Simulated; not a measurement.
Run report: LiGaH₈N₄, field-gradient calculation (part 2 of 2)

Continued. System: LiGaH₈N₄ (P2₁, 28 atoms in the cell). Method: DFT, PBE, plane-wave PAW, default files, scalar-relativistic, no spin polarisation; cutoff 420 eV, 5×4×5 k-mesh, Fermi–Dirac smearing of 0.02 eV. The structure derives from a Materials Project entry.

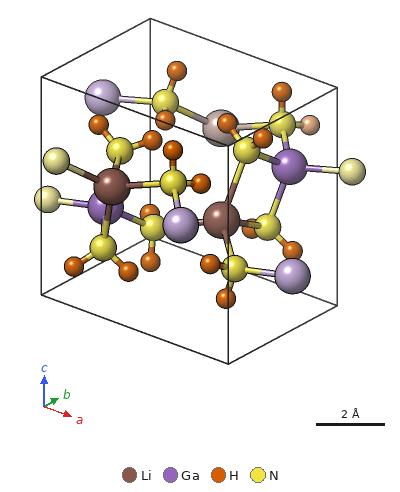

*The input geometry (ball-and-stick view of the cell of the calculation, seen slightly off an axis; neighbours outside the cell are drawn fainter).*

Output, continued:
```
  k-point 0: bands = ["-42.8147", "-42.8147", "-15.4483", "-15.3164", "-15.1455", "-15.1035", "-14.9807", "-14.9693", "-14.9495", "-14.8817", "-12.6286", "-12.6278", "-12.6216", "-12.6200", "-12.4911", "-12.4803", "-12.4696", "-12.4651", "-12.4624", "-12.4518", "-6.1853", "-6.0742", "-6.0549", "-5.9631", "-5.8593", "-5.8298", "-5.7712", "-5.6491", "-5.6024", "-5.4754", "-3.5373", "-3.3797", "-3.1685", "-3.0485", "-2.4325", "-2.3576", "-1.7490", "-1.5812", "-0.8390", "-0.8318", "-0.6389", "-0.5679", "-0.5012", "-0.1989", "2.6168", "4.8287", "5.1068", "5.6417", "5.9182", "6.5038", "6.9719", "7.1377", "7.2451", "7.3907", "7.4332", "7.7560", "8.0749", "8.1393", "8.5601", "8.6965", "8.7377", "8.9085", "9.3753", "9.4514", "9.5875", "10.1702", "10.3181", "10.6416", "10.8080", "10.9241", "10.9278", "11.2999"]
  k-point 1: bands = ["-42.8147", "-42.8147", "-15.4323", "-15.3219", "-15.1421", "-15.1077", "-14.9828", "-14.9690", "-14.9513", "-14.8880", "-12.6286", "-12.6279", "-12.6215", "-12.6201", "-12.4929", "-12.4833", "-12.4712", "-12.4670", "-12.4607", "-12.4528", "-6.1502", "-6.0877", "-6.0387", "-5.9545", "-5.8958", "-5.8165", "-5.7428", "-5.6338", "-5.6089", "-5.4876", "-3.5350", "-3.3995", "-3.1685", "-3.0581", "-2.4580", "-2.3632", "-1.7527", "-1.6023", "-0.8496", "-0.8042", "-0.6521", "-0.5697", "-0.5033", "-0.2203", "2.8784", "4.8142", "5.1494", "5.6723", "5.7577", "6.3850", "6.8867", "7.1100", "7.1796", "7.3822", "7.4802", "7.8060", "7.9651", "8.1771", "8.4234", "8.6597", "8.7603", "8.9627", "9.4102", "9.6045", "9.7088", "10.1049", "10.2464", "10.5261", "10.5933", "10.7440", "11.0761", "11.2054"]
  k-point 2: bands = ["-42.8147", "-42.8147", "-15.3962", "-15.3408", "-15.1335", "-15.1175", "-14.9885", "-14.9732", "-14.9435", "-14.9019", "-12.6285", "-12.6282", "-12.6212", "-12.6203", "-12.4983", "-12.4861", "-12.4730", "-12.4693", "-12.4587", "-12.4548", "-6.1359", "-6.1161", "-5.9473", "-5.9236", "-5.9064", "-5.8313", "-5.7308", "-5.6361", "-5.6014", "-5.5112", "-3.5285", "-3.4268", "-3.1770", "-3.0743", "-2.4981", "-2.3738", "-1.7662", "-1.6331", "-0.8634", "-0.7707", "-0.6544", "-0.5809", "-0.4876", "-0.2596", "3.4748", "4.4758", "5.2857", "5.4094", "5.8493", "6.3807", "6.6984", "6.8313", "7.2271", "7.4450", "7.7321", "7.7678", "7.8600", "8.1887", "8.3844", "8.5386", "8.6190", "8.8329", "9.3062", "9.5086", "9.9769", "10.0807", "10.2710", "10.4346", "10.7207", "10.8283", "11.1514", "11.2449"]
  k-point 38: bands = ["-42.8147", "-42.8147", "-15.3255", "-15.3255", "-15.1608", "-15.1608", "-14.9908", "-14.9908", "-14.9194", "-14.9194", "-12.6293", "-12.6293", "-12.6207", "-12.6207", "-12.4948", "-12.4948", "-12.4745", "-12.4745", "-12.4601", "-12.4601", "-6.1648", "-6.1648", "-5.9321", "-5.9321", "-5.8414", "-5.8414", "-5.7138", "-5.7138", "-5.5144", "-5.5144", "-3.5092", "-3.5092", "-3.0712", "-3.0712", "-2.3756", "-2.3756", "-1.5165", "-1.5165", "-1.1159", "-1.1159", "-0.6247", "-0.6247", "-0.3691", "-0.3691", "4.2238", "4.2238", "5.1497", "5.1497", "6.0986", "6.0986", "6.7738", "6.7738", "7.2189", "7.2189", "7.7527", "7.7527", "8.0333", "8.0333", "8.6170", "8.6170", "8.9356", "8.9356", "9.2835", "9.2835", "9.9308", "9.9308", "10.2320", "10.2320", "10.7529", "10.7529", "11.0059", "11.0059"]
--- Löwdin populations: 28 sites ---
  site symbol       q [e]
     0     Li      2.2489
     1     Li      2.2489
     2     Ga     12.1774
     3     Ga     12.1774
     4      H      0.7215
     5      H      0.7215
     6      H      0.7221
     7      H      0.7221
     8      H      0.7163
     9      H      0.7163
    10      H      0.7225
    11      H      0.7225
    12      H      0.7205
    13      H      0.7205
    14      H      0.7182
    15      H      0.7182
    16      H      0.7232
    17      H      0.7232
    18      H      0.7235
    19      H      0.7235
    20      N      5.8446
    21      N      5.8446
    22      N      5.8670
    23      N      5.8670
    24      N      5.8463
    25      N      5.8463
    26      N      5.8665
    27      N      5.8665
  spilling = 0.008668 (of n_electrons = 88.000000)
```

File populations.tsv:
```
# site	symbol	l	j	q
# orbitals = lowdin
# n_electrons = 88.000000
# spilling = 0.008668
0	Li	0_1S	-	1.974220
0	Li	0_2S	-	0.274688
1	Li	0_1S	-	1.974220
1	Li	0_2S	-	0.274688
2	Ga	0_4S	-	0.857734
2	Ga	1_4P	-	1.339360
2	Ga	2_3D	-	9.980344
3	Ga	0_4S	-	0.857734
3	Ga	1_4P	-	1.339360
3	Ga	2_3D	-	9.980344
4	H	0_1S	-	0.721499
5	H	0_1S	-	0.721499
6	H	0_1S	-	0.722109
7	H	0_1S	-	0.722109
8	H	0_1S	-	0.716254
9	H	0_1S	-	0.716254
10	H	0_1S	-	0.722498
11	H	0_1S	-	0.722498
12	H	0_1S	-	0.720522
13	H	0_1S	-	0.720522
14	H	0_1S	-	0.718205
15	H	0_1S	-	0.718205
16	H	0_1S	-	0.723193
17	H	0_1S	-	0.723193
18	H	0_1S	-	0.723481
19	H	0_1S	-	0.723481
20	N	0_2S	-	1.408071
20	N	1_2P	-	4.436556
21	N	0_2S	-	1.408071
21	N	1_2P	-	4.436556
22	N	0_2S	-	1.386522
22	N	1_2P	-	4.480511
23	N	0_2S	-	1.386522
23	N	1_2P	-	4.480511
24	N	0_2S	-	1.399878
24	N	1_2P	-	4.446457
25	N	0_2S	-	1.399878
25	N	1_2P	-	4.446457
26	N	0_2S	-	1.406020
26	N	1_2P	-	4.460486
27	N	0_2S	-	1.406020
27	N	1_2P	-	4.460486
```

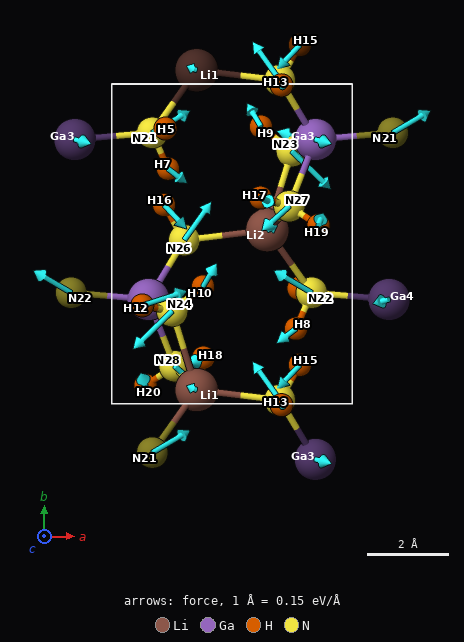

*Forces on the atoms as teal arrows (ball-and-stick view of the cell of the calculation, along the c axis; neighbours outside the cell are drawn fainter; atoms are numbered from 1 in the order of the input); the smallest are left out.*

The largest act on N23, N24 (0.22 eV/Å); H11, H12 (0.20 eV/Å); N21, N22 (0.19 eV/Å); N25, N26 (0.18 eV/Å), among others. The geometry is not a stationary point of this energy.

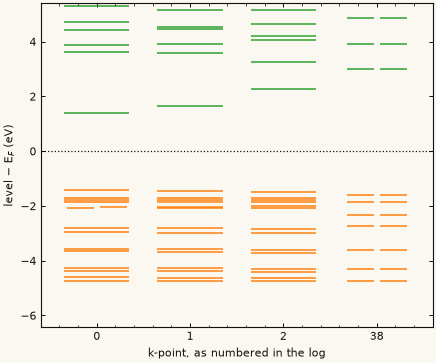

*Kohn–Sham levels near the Fermi level (dotted) at the few k-points that the log prints; levels within 0.02 eV of each other stand side by side.*

Among these points the highest filled and lowest empty levels are 2.82 eV apart, which is the gap on the mesh.

This output came from the following input.

Input file:
```yaml
crystal:
  lattice:
    - [6.191170407, 0.0, 0.0]
    - [0.0, 7.984826, 0.0]
    - [-1.6091784227, 0.0, 6.4013664066]
  atoms:
    - { symbol: Li, position: [0.353034, 0.043067, 0.596882] }
    - { symbol: Li, position: [0.646966, 0.543067, 0.403118] }
    - { symbol: Ga, position: [0.846779, 0.826282, 0.635247] }
    - { symbol: Ga, position: [0.153221, 0.326282, 0.364753] }
    - { symbol: H, position: [0.223187, 0.860725, 0.867309] }
    - { symbol: H, position: [0.776813, 0.360725, 0.132691] }
    - { symbol: H, position: [0.233946, 0.734967, 0.678152] }
    - { symbol: H, position: [0.766054, 0.234967, 0.321848] }
    - { symbol: H, position: [0.620481, 0.866709, 0.268642] }
    - { symbol: H, position: [0.379519, 0.366709, 0.731358] }
    - { symbol: H, position: [0.872995, 0.80764, 0.261258] }
    - { symbol: H, position: [0.127005, 0.30764, 0.738742] }
    - { symbol: H, position: [0.705848, 0.995996, 0.887946] }
    - { symbol: H, position: [0.294152, 0.495996, 0.112054] }
    - { symbol: H, position: [0.782239, 0.12182, 0.726044] }
    - { symbol: H, position: [0.217761, 0.62182, 0.273956] }
    - { symbol: H, position: [0.618463, 0.644499, 0.810522] }
    - { symbol: H, position: [0.381537, 0.144499, 0.189478] }
    - { symbol: H, position: [0.859775, 0.557961, 0.840678] }
    - { symbol: H, position: [0.140225, 0.057961, 0.159322] }
    - { symbol: "N", position: [0.16872, 0.847362, 0.708609] }
    - { symbol: "N", position: [0.83128, 0.347362, 0.291391] }
    - { symbol: "N", position: [0.749013, 0.789868, 0.337391] }
    - { symbol: "N", position: [0.250987, 0.289868, 0.662609] }
    - { symbol: "N", position: [0.698736, 0.011664, 0.732516] }
    - { symbol: "N", position: [0.301264, 0.511664, 0.267484] }
    - { symbol: "N", position: [0.738115, 0.617739, 0.731671] }
    - { symbol: "N", position: [0.261885, 0.117739, 0.268329] }
kpoints:
  mp_grid: { grid: [5, 4, 5] }
scf:
  occupations: { method: fermi_dirac, width: 0.02 }
hamiltonian:
  xc: pbe
  pseudopotentials: { kind: paw }
output:
  forces: true
  stress: true
  populations: true
  efg:
    quadrupole_moments_barn: { Li: -0.0401, Ga: 0.107, H: 0.00285783, "N": 0.02044 }
    contact_densities: true
```

Command:
```bash
dft run input.yaml --threads 1 --pin off --max-ram 2560MiB --backend cpu --events-out ev --progress --plain --runs-dir out
```

Summary:

```json
{"quantity": "outcome", "value": "converged"}
{"quantity": "space group (tolerance 0.01 Å)", "value": "P2₁ (4)"}
{"quantity": "electrons treated", "value": "88"}
{"quantity": "free energy", "value": "−11312.6673 eV"}
{"quantity": "Fermi energy", "value": "1.222 eV"}
{"quantity": "gap on the k-point mesh", "value": "2.82 eV"}
{"quantity": "pressure", "value": "−0.22 GPa"}
{"quantity": "field gradient V_zz (10²¹ V/m²)", "value": "Li 0.0556, Li 0.0556, Ga −1.61, Ga −1.61, H 3.68, H 3.68, H 3.69, H 3.69 (the first 8 of 28 sites)"}
{"quantity": "largest force (length of the vector)", "value": "0.221 eV/Å"}
{"quantity": "hardware", "value": "1 thread of Intel Xeon @ 2.90GHz (Ice Lake), 192 GiB of memory available, shared host"}
{"quantity": "wall time", "value": "94 s"}
{"quantity": "peak memory", "value": "0.98 GiB"}
```
